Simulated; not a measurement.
System: Zr₂Ga, space group I4/mcm (No. 140).

Structure:
```yaml
crystal:
  lattice:
    - [-3.35400, 3.35400, 2.71850]
    - [3.35400, -3.35400, 2.71850]
    - [3.35400, 3.35400, -2.71850]
  atoms:
    - { symbol: Zr, position: [0.15430, 0.65430, 0.80860] }
    - { symbol: Zr, position: [0.65430, 0.84570, 0.50000] }
    - { symbol: Zr, position: [0.84570, 0.34570, 0.19140] }
    - { symbol: Zr, position: [0.34570, 0.15430, 0.50000] }
    - { symbol: Ga, position: [0.75000, 0.75000, 0.00000] }
    - { symbol: Ga, position: [0.25000, 0.25000, 0.00000] }
```

Method: volume and cell lengths of one structure relaxed by several density functionals; plane waves with PAW datasets, Γ-centred k mesh. All runs: no spin polarisation.

- occupations: Gaussian
- smearing width: 0.1 eV

The space group named is that of the starting cell.

What does the calculation give for the volume by functional? The cases: PBE; PBE+D3(BJ); LDA.

LDA gives 19.16 Å³/atom, PBE+D3(BJ) 19.74 Å³/atom and PBE 20.48 Å³/atom.

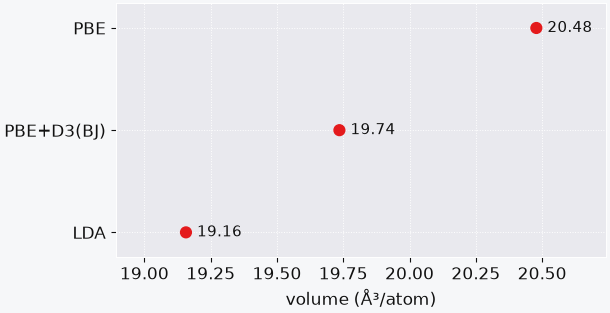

Time and hardware: 3 of the runs behind this (inputs of 6 atoms) took 81 s to 2 min of wall time each, on one thread of Intel Xeon Platinum 8488C (Sapphire Rapids). The hosts were shared, and the program was a development build.
